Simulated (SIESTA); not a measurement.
**Energy of NiSi along an even scaling of the cell**

System: NiSi (Pmmn, 4 atoms in the cell).
Method: Kohn-Sham DFT of a periodic cell, LDA, PseudoDojo 0.4 standard, converted to PSML, spin-polarised (SIESTA 5.4.2).

The 7 runs differ only in the geometry, by an even scaling of the cell at fixed fractional positions. The structure derives from a Materials Project entry.

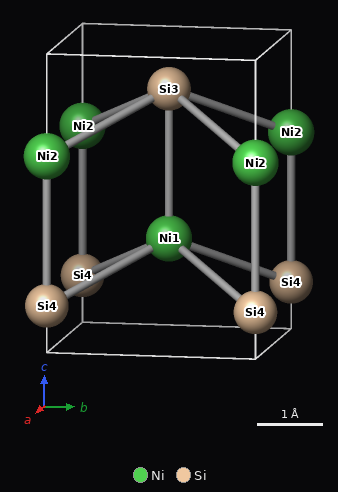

Figure 1. The structure of run 4 (ball-and-stick view of the cell of the calculation, seen slightly off an axis; atoms are numbered from 1 in the order of the input). An atom can appear more than once, as a periodic image.

## Input of run 4
```
SystemName                      SiNi
SystemLabel                     SiNi
NumberOfSpecies                 2
NumberOfAtoms                   4
%block ChemicalSpeciesLabel
  1  28 Ni
  2  14 Si
%endblock ChemicalSpeciesLabel

LatticeConstant                 1.0 Ang
%block LatticeVectors
     2.9427706600     0.0000000000     0.0000000000
     0.0000000000     3.2803255400     0.0000000000
     0.0000000000     0.0000000000     4.6774467600
%endblock LatticeVectors
AtomicCoordinatesFormat         Fractional
%block AtomicCoordinatesAndAtomicSpecies
     0.5000000000     0.5000000000     0.3424955900  1  Ni
     0.0000000000     0.0000000000     0.6575044100  1  Ni
     0.5000000000     0.5000000000     0.8431431600  2  Si
     0.0000000000     0.0000000000     0.1568568400  2  Si
%endblock AtomicCoordinatesAndAtomicSpecies

%block kgrid.MonkhorstPack
    7   0   0  0.0
    0   6   0  0.0
    0   0   4  0.0
%endblock kgrid.MonkhorstPack
XC.Functional                   LDA
XC.Authors                      PW92
PAO.BasisSize                   DZP
PAO.EnergyShift                 0.003 Ry
Mesh.Cutoff                     800 Ry
Spin                            polarized
%block DM.InitSpin
    1   1.000
    2   1.000
    3   0.000
    4   0.000
%endblock DM.InitSpin
OccupationFunction              FD
ElectronicTemperature           0.05 eV
MaxSCFIterations                200
SCF.MustConverge                false
SCF.Mixer.Method                Pulay
SCF.Mixer.Weight                0.1
SCF.Mixer.History               10
SCF.DM.Tolerance                5.0e-05
SCF.H.Tolerance                 1.0e-03 eV
WriteForces                     true
Charge.Mulliken                 end
%block PAO.Basis
  Ni 5
  n=3 0 2
    2.442 0.000
  n=4 0 2
    7.025 0.000
  n=3 1 2
    2.721 0.000
  n=4 1 1
    7.025
  n=3 2 2
    4.458 0.000
%endblock PAO.Basis
```

Command:
```bash
siesta < SiNi.fdf > SiNi.out 2>&1
```

Run 2 differs from it as follows:
```diff
-     2.9427706600     0.0000000000     0.0000000000
-     0.0000000000     3.2803255400     0.0000000000
-     0.0000000000     0.0000000000     4.6774467600
+     2.9029986135     0.0000000000     0.0000000000
+     0.0000000000     3.2359913818     0.0000000000
+     0.0000000000     0.0000000000     4.6142302706
```

## Results, with one run withheld

| run | volume per atom (Å³) | free energy per atom, from the lowest run given (meV) | pressure (GPa) |
| --- | --- | --- | --- |
| 1 | 10.611 | 8.88 | 8.26 |
| 2 | 10.837 | ? | ? |
| 3 | 11.062 | 0.00 | −1.55 |
| 4 | 11.288 | 5.18 | −5.68 |
| 5 | 11.514 | 15.83 | −9.35 |
| 6 | 11.740 | 31.38 | −12.62 |
| 7 | 11.965 | 51.24 | −15.50 |

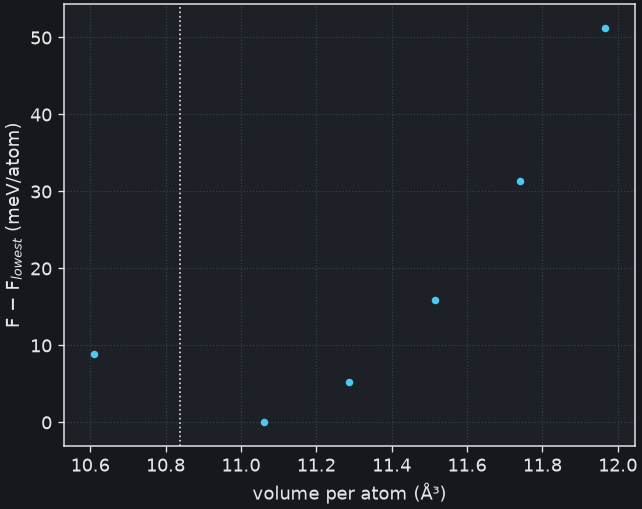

Figure 2. Free energy per atom of the runs given; the dotted line marks run 2.

What should run 2 give?

A cubic polynomial in V^(−2/3) (the Birch–Murnaghan form), fitted to the 6 runs given, misses them by at most 0.01 meV per atom. With x = V^(−2/3) − 0.19802 Å⁻², it reads F = 7.5063 − 3598.4 x + 4.0814e+05 x² + 5.7395e+05 x³ (meV per atom). At run 2 it gives 0.99 meV per atom, and the run itself gives 1.00. The slope of the fit gives a pressure −dF/dV of 3.05 GPa there, and the run prints 3.07 GPa. The fit has its minimum at 10.983 Å³ per atom, where V d²F/dV² gives 221 GPa. Cell shape and fractional positions are held, so this is the stiffness under even scaling; the relaxed bulk modulus wasn't computed.

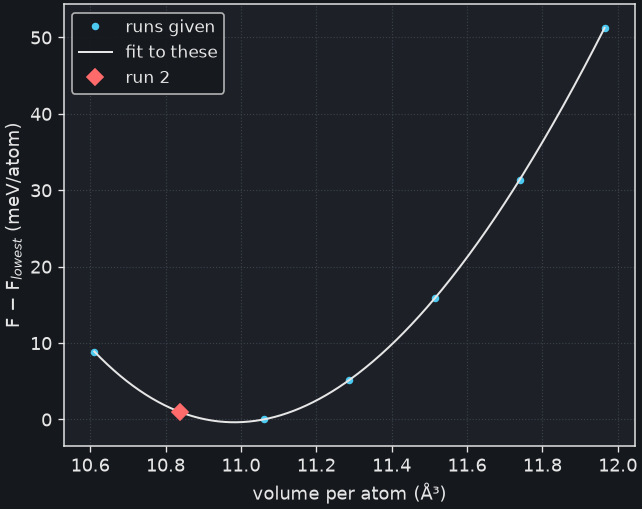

Figure 3. The fit and the withheld run.

## Some lines of the output (run 2)
```
[...]
outcell: Cell volume (Ang**3)        :     43.3464
stepf: Fermi-Dirac step function
siesta: Etot    =     -9348.636488
siesta: FreeEng =     -9348.643929
        iscf     Eharris(eV)        E_KS(eV)     FreeEng(eV)     dDmax    Ef(eV) dHmax(eV)
siesta: E_KS(eV) =            -9358.0818
siesta: E_KS - E_eggbox =     -9358.0818
siesta: Etot    =     -9358.081846
siesta: FreeEng =     -9358.087505
siesta:         Fermi =      -5.493679
siesta: Cell volume =         43.346441 Ang**3
    Orbital volume contribution        =           3.738847 eV
```

Notes: Points of doubt noted for this run: mulliken charges mean little with such far-reaching orbitals. With a small basis of atomic orbitals these values can differ much from converged plane-wave results.

Timing: 6 of the runs behind this (LDA single point; inputs of 4 atoms) took 4 to 4.4 min of wall time each (median 4.2 min), on one thread of Arm Neoverse V2. The hosts were shared with other jobs, which can slow a run.
